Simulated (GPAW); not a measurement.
## Electronic structure of ZrN in real space

Input

```
from ase.dft.bandgap import bandgap
from ase.io import read, write
from ase.units import Bohr, GPa
from gpaw import GPAW, PW
from gpaw.elf import elf_from_dft_calculation

atoms = read('POSCAR')

calc = GPAW(mode=PW(800),
            xc='PBE',
            kpts={'size': (10, 10, 10), 'gamma': True},
            occupations={'name': 'methfessel-paxton', 'order': 0, 'width': 0.027000000000000003},
            nbands=19,
            convergence={'density': 1e-05, 'energy': 1e-05},
            maxiter=150,
            txt='gpaw.txt')
atoms.calc = calc
energy = atoms.get_potential_energy()
forces = atoms.get_forces()
stress = atoms.get_stress()
calc.write('gs.gpw')
write('result.traj', atoms)
print(f'Energy: {energy:.6f} eV')
print('Forces (eV/A):')
print(forces.round(4))
print('Stress (GPa):', (stress / GPa).round(3))
print('Fermi level:', round(calc.get_fermi_level(), 4), 'eV')
print(f'Gap: {bandgap(calc)[0]:.4f} eV, direct: {bandgap(calc, direct=True)[0]:.4f} eV')

# fields on the real-space grid
write('density.cube', atoms, data=calc.get_pseudo_density() * Bohr**3)
write('potential.cube', atoms, data=calc.get_electrostatic_potential())
write('elf.cube', atoms, data=elf_from_dft_calculation(calc).data)
```

Command:

```sh
OMP_NUM_THREADS=1 python run.py
```

Below, planes, directions and counts refer to the conventional cell (a = 4.60 Å, b = 4.60 Å, c = 4.60 Å, α = 90.00°, β = 90.00°, γ = 90.00°).

Space group Fm-3m; computed pressure about −3 GPa in this cell.

Computed with Kohn-Sham DFT of a periodic cell, PBE, GPAW PAW data sets (gpaw-data 1.2.1) in GPAW 26.7.0.

In a PAW calculation such maps are meaningful between the atoms, not at the nuclei.

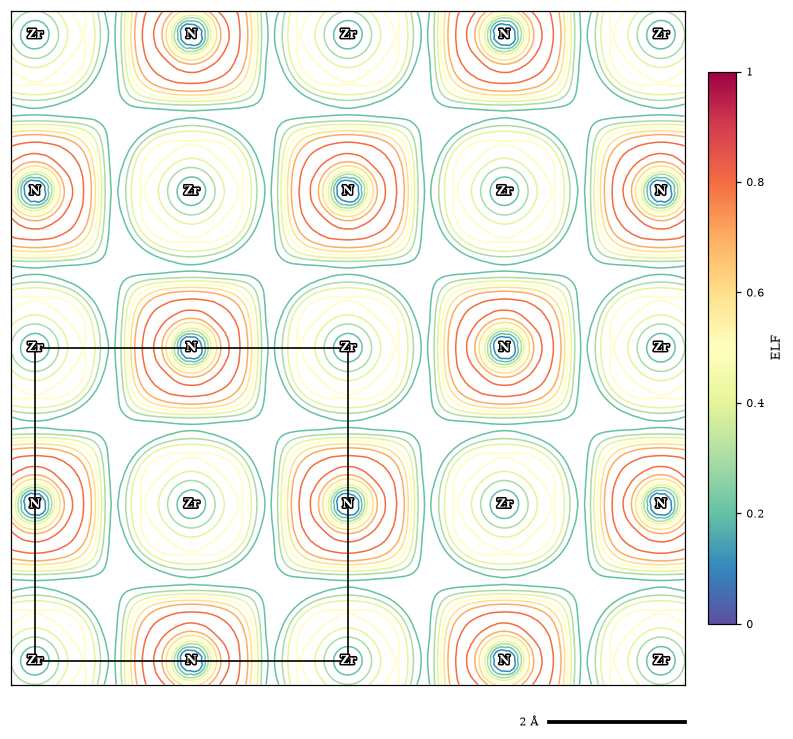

Figure 1. ELF on the (010) plane of the conventional cell.

**Describe what can be read from this map.**

The section cuts through Zr and N sites. Zr–N (2.30 Å): the ELF peaks at about 0.80 in the valence shell of N, 0.6 Å from its nucleus, and drops to about 0.20 between the two atoms: no localised pair shows between them. The features right at Zr lie inside the PAW spheres, where the map follows smoothed inner orbitals and isn't to be read closely.

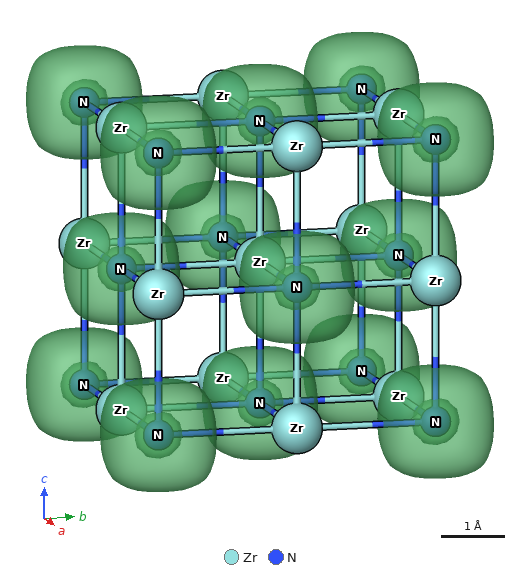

Figure 2. Isosurface of the electron localisation function at 0.6 (green), seen slightly off an axis. Only the valence region is drawn (cores and ρ < 0.01 e/Å³ removed). Sticks mark near contacts.

**Identify the bonds, lone pairs and shells in this picture.**

At this value the surface marks out four regions wrapped around N (the valence shell of each), counted in one cell of 8 atoms. Regions shared between cells count once.

Cost: the PBE single point behind this (2 atoms in its input) needed 27 s of wall time on one thread of Arm Neoverse V1. The host was shared with other jobs.
